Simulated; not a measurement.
System: WS₂, space group R3m (No. 160).

The given structure:
```cif
data_structure
_symmetry_space_group_name_H-M 'P 1'
_symmetry_Int_Tables_number 1
_cell_length_a 6.6385
_cell_length_b 6.6385
_cell_length_c 6.6385
_cell_angle_alpha 27.424
_cell_angle_beta 27.424
_cell_angle_gamma 27.424
_cell_volume 54.77
loop_
_atom_site_label
_atom_site_type_symbol
_atom_site_fract_x
_atom_site_fract_y
_atom_site_fract_z
_atom_site_occupancy
W1 W 0.00070 0.00070 0.00070 1
S1 S 0.41580 0.41580 0.41580 1
S2 S 0.25220 0.25220 0.25220 1
```

Calculation: elements put in turn on all sites of one element of the given relaxed cell, each crystal relaxed again keeping its symmetry; energy over elements is per atom, over the elements' standard states; plane waves with PAW datasets, Γ-centred k mesh; energies extrapolated to zero smearing. Level: PBEsol, no spin polarisation.

wave cutoff 420 eV.

Describe the result: the formation energies of the crystals made by putting other elements on the sites of W. The cases: Ta; Re; Mo.

The lowest is Ta, at −1.1194 eV/atom; the next, Mo, is 0.1484 eV/atom higher.

```json
{"element in place of W": "Ta", "formation energy (eV/atom)": "-1.1194", "volume per atom (Å³)": "19.25"}
{"element in place of W": "Re", "formation energy (eV/atom)": "-0.3370", "volume per atom (Å³)": "17.07"}
{"element in place of W": "Mo", "formation energy (eV/atom)": "-0.9710", "volume per atom (Å³)": "17.93"}
```

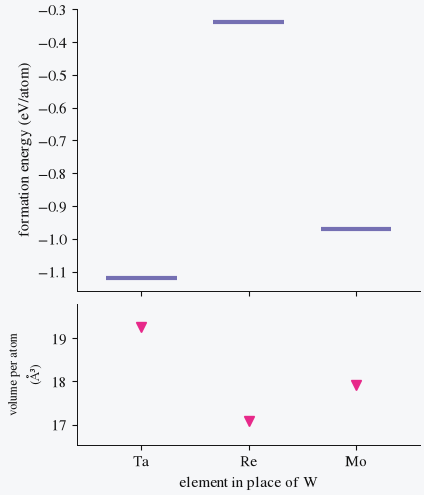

Caveats: no spin polarisation, a magnetic state may lie lower; odd electron count without spin.

Time and hardware: 4 timed runs behind this (PBEsol cell relaxation; inputs of 3 atoms) needed 64 s to 4.4 min of wall time each, on one thread of Intel Xeon Platinum 8488C (Sapphire Rapids). Launch command: `dft run input.yaml --threads 1 --pin off --max-ram 2560MiB --backend cpu --events-out ev --progress --plain --runs-dir out`. The hosts were shared, and the program was a development build.
